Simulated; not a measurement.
Ti$_{2}$C: several calculations on one system

## 1. Relaxation

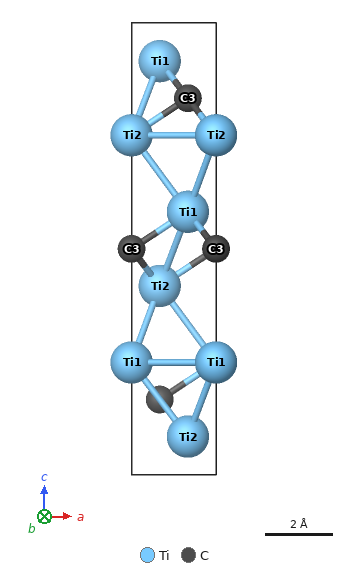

This is the input geometry for a relaxation of a crystal of Ti2C (set up in R-3m). A ball-and-stick model of the conventional cell (3 times the calculation's cell), seen along the b axis. Lengths and directions refer to the drawn axes.

Case: relaxed at 30 GPa.

These are results of an electronic-structure code, DFT PBE, scalar-relativistic, plane waves, PAW, not measurements.

Input file:
```yaml
crystal:
  lattice:
    - [1.4677907695, 0.8474293959, 4.5328456403]
    - [-1.4677907695, 0.8474293959, 4.5328456403]
    - [0.0, -1.6948587918, 4.5328456403]
  atoms:
    - { symbol: Ti, position: [0.2486621005, 0.2486621005, 0.2486621005] }
    - { symbol: Ti, position: [0.7513378995, 0.7513378995, 0.7513378995] }
    - { symbol: C, position: [0.5, 0.5, 0.5] }
basis:
  ecutwfc: 420
kpoints:
  mp_grid: { grid: [18, 18, 18] }
hamiltonian:
  xc: pbe
scf:
  occupations: { method: gaussian, width: 0.1 }
output:
  forces: true
  stress: true
  eigenvalues: true
relax:
  adjacent_minimum: "off"
  f_tol: 0.008
  max_steps: 50
  cell: { stress_tol: 0.08, p_target: 30.0 }
```

### Predict the outcome.

Over 3 accepted moves (4 points after the start) the energy falls by 17.7 meV per atom. With the target pressure of 30 GPa, the enthalpy E + pV changes by −8.0 meV per atom. The largest force component goes from 0.83 to 0.00099 eV/Å. Pressure: 34.44 GPa at the start and 29.99 GPa at the end. At 1 point the geometry stayed and the basis and grid were re-selected for the new cell (energy shift of 0.1 meV per atom at most each time). The largest moves relative to the cell, 0.026 Å, are those of Ti1 and Ti2. Ti1 goes along +c. C stays in place. The drawn cell changes as follows: a = b 2.936 → 2.949 Å (+0.5 %), c 13.599 → 13.537 Å (−0.4 %); the volume changes by +0.5 %. Some distances before and after: Ti1–Ti2 2.859 → 2.813 Å, Ti1–Ti2 (another image) 2.801 → 2.840 Å, Ti1–C3 2.029 → 2.047 Å, Ti1–Ti1 2.936 → 2.949 Å. The space group stays R-3m (No. 166). The run took about 3 core-minutes on a shared host.

## 2. Relaxation

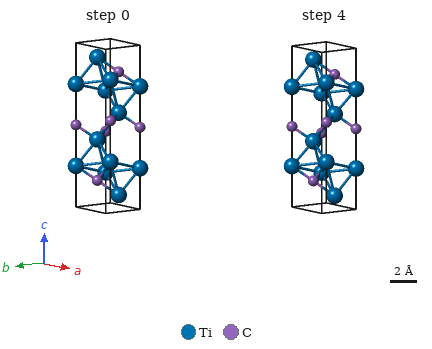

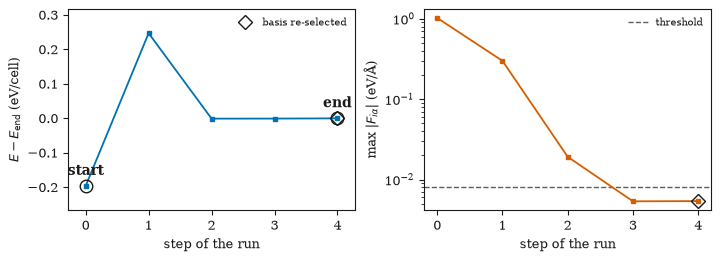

First and last geometry of a relaxation of solid Ti$_{2}$C (set up in R-3m), with the history of the run. Style: ball-and-stick. Shown: the conventional cell (3 times the calculation's cell), from a free direction. Lengths and directions refer to the drawn axes.

Case: relaxed at 60 GPa.

Computed with DFT PBE, scalar-relativistic, plane waves, PAW. Set-up: plane-wave cutoff 420 eV; k-point mesh 18 × 18 × 18; occupations gaussian; smearing width 0.1 eV; target pressure 60 GPa; no spin polarisation; cell and atoms relaxed; force threshold 0.008 eV/Å; at most 50 steps.

What do the curves and the structures tell?

Answer. It converged. After 3 accepted moves (4 points after the start) the energy has risen by 0.196 eV per cell of the calculation. With the target pressure of 60 GPa, the enthalpy E + pV changes by −44.9 meV per cell of the calculation. Largest force component: 1 eV/Å at the start, 0.0054 eV/Å at the end. The pressure goes from 57.32 to 60.02 GPa. The SCF was repeated once at an unchanged geometry on a basis and grid sized afresh for the cell, which shifted the energy by 0.7 meV per cell of the calculation at most. The largest moves relative to the cell, 0.038 Å, are those of Ti atoms. C stays in place. The volume changes by −2.1 %, with a = b 2.871 → 2.869 Å (−0.1 %), c 13.181 → 12.934 Å (−1.9 %). Near-neighbour distances that change, for instance: Ti–Ti 2.739 → 2.647 Å, Ti–Ti 2.765 → 2.791 Å, C–Ti 1.993 → 2.001 Å. The space group stays R-3m (No. 166).

## 3. Series

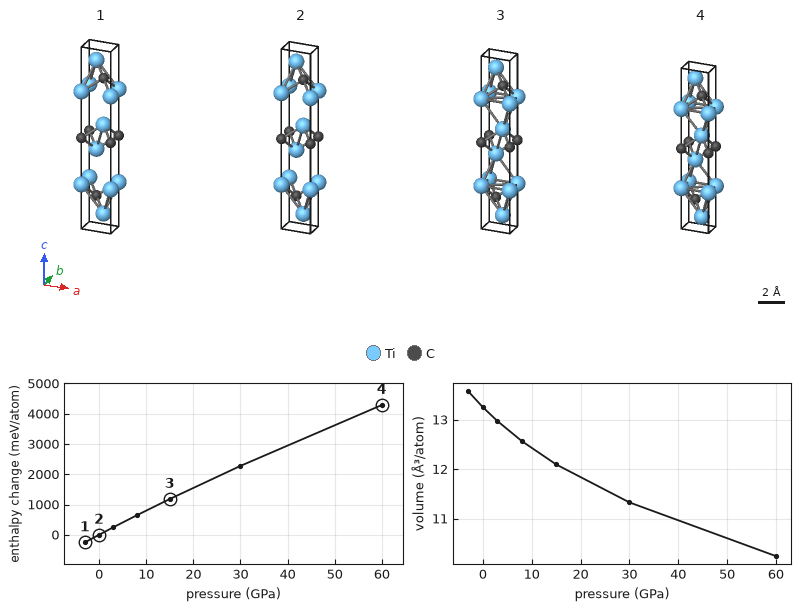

Members of a series of calculations on a crystal of Ti$_{2}$C (set up in R-3m), marked on the first curve. Style: ball-and-stick. Shown: the conventional cell (3 times the calculation's cell), slightly off an axis. Lengths and directions refer to the drawn axes.

Computed with DFT PBE, scalar-relativistic, plane waves, PAW. Settings: plane-wave cutoff 420 eV; occupations gaussian; smearing width 0.1 eV; no spin polarisation. The k-mesh is chosen for each cell (15×15×15, 18×18×18).

**How does the crystal respond to pressure?**

The structure is relaxed at several pressures. 1 (pressure −3.0 GPa): enthalpy change −251 meV/atom, volume 13.57 Å³ per atom. 2 (pressure 0.0 GPa): enthalpy change 0.0 meV/atom, volume 13.25 Å³ per atom. 3 (pressure 15.0 GPa): enthalpy change 1182 meV/atom, volume 12.10 Å³ per atom. 4 (pressure 60.0 GPa): enthalpy change 4289 meV/atom, volume 10.24 Å³ per atom. The rest compares 1 with 4. The volume changes by −24.5 %, with a = b 3.103 → 2.869 Å (−7.6 %), c 14.648 → 12.934 Å (−11.7 %). Among the bonded contacts that change: Ti–Ti 3.163 → 2.647 Å, Ti–Ti 3.103 → 2.869 Å, C–Ti 2.122 → 2.001 Å.
